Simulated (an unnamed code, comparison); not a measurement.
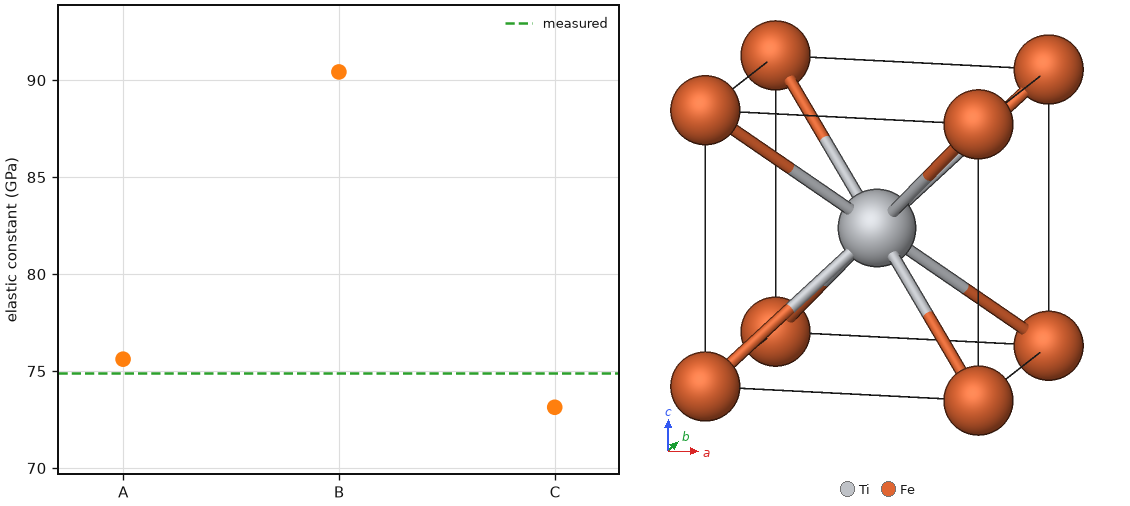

The plot gives the computed elastic constant C44 by several levels of theory beside the measured value for FeTi (B2 (CsCl type)), space group Pm-3m (No. 221). The labels are replaced by letters. In alphabetical order the cases are: PBE; PBEsol; r2SCAN. The cell is drawn beside the plot.

Structure:
```
CELL_PARAMETERS angstrom
2.97600 0.00000 0.00000
0.00000 2.97600 0.00000
0.00000 0.00000 2.97600
ATOMIC_POSITIONS crystal
Ti 0.50000 0.50000 0.50000
Fe 0.00000 0.00000 0.00000
```

Calculation (unnamed code): density functional and related methods for the ideal system with static nuclei, beside a published experiment.

The measurement: ultrasonic resonance and velocity; literature value.

Q: Which letter stands for which level of theory?

A: A: PBEsol (75.62 GPa); B: r2SCAN (90.43 GPa); C: PBE (73.14 GPa).

Note: measured value quoted from an earlier experiment; about the measurement: literature value quoted in a survey table; about the measurement and the calculation: same elastic constant of the same cubic B2 phase; measured adiabatic (ultrasonic), temperature not stated, against computed static; runs made as convergence tests (coarser mesh, lower cutoff, thinner slab) are left out here.

Notes kept with the whole set of runs made for this paper; some concern runs or levels that aren't shown here:
- The crystal is metallic or has a gap under 0.25 eV in these runs, so it is treated with smearing and without the long-range dipole term; phonons and elastic constants depend on mesh and smearing, which were not converged separately.
- The levels marked 'coarse k mesh' or 'cutoff lowered' are unconverged on purpose, to show what the saving costs.

Run times: 10 of the runs behind this (unnamed code; inputs of 2 atoms) took 2.5 s to 3.3 min of wall time each (median 26 s), on one thread of various Arm Neoverse and Intel Xeon processors (where recorded). For example: PBE cell relaxation (2 runs), 2.5 to 12 s each; PBEsol cell relaxation, 12 s; r2SCAN cell relaxation, 24 s; PBE elastic-constant run (2 runs), 9.3 to 82 s each; PBEsol elastic-constant run, 55 s; r2SCAN elastic-constant run, 3.3 min. This isn't a like-for-like benchmark. Some hosts were shared, and the unnamed code was a development build.
